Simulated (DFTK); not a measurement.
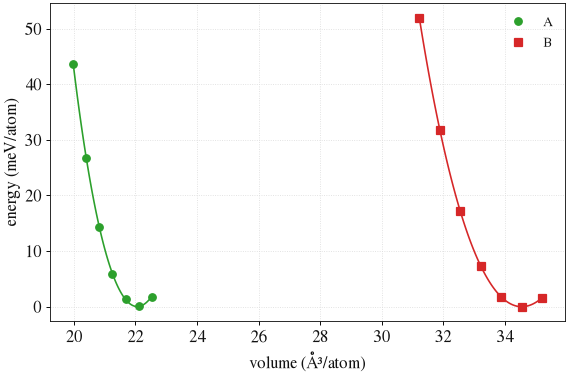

The figure compares two calculations of the energy against volume, each curve from its own zero. The first is for BeTe, space group F-43m (No. 216).

The cell holds 2 atoms.

Calculation (DFTK 0.8.2): plane-wave DFT, no spin polarisation; energies at scaled volumes of the given cell, shape and fractions fixed, counted from the fit's minimum, third-order Birch-Murnaghan fit. Level: PBEsol.

k mesh 8×8×8; occupations Fermi–Dirac; smearing width 0.05 eV; potentials dojo.nc.sr.pbesol.v0_4_1.standard; wave cutoff 1197 eV.

In the second, Be is replaced by Hg on all its sites, which gives HgTe in the same structure. The second calculation uses wave cutoff 1088.4554 eV and k mesh 7×7×7.

Which of A and B is the second calculation, and what did the change do?

B. The equilibrium volume rises from 22.06 to 34.55 Å³/atom (+57 %) and the bulk modulus falls from 60.4 to 42.2 GPa (−30 %).

For HgTe, limits of the calculation: spin-orbit coupling left out, heavy elements.

V0 and the bulk modulus come from third-order Birch–Murnaghan fits.

Of two timed runs behind this (PBEsol equation of state; inputs of 2 atoms), the shorter needed 20 min of wall time and the longer 35 min, on one thread of AMD EPYC 7R43 (Zen 3). Launch command: `julia --threads=1 run.jl`. The hosts were shared with other jobs.
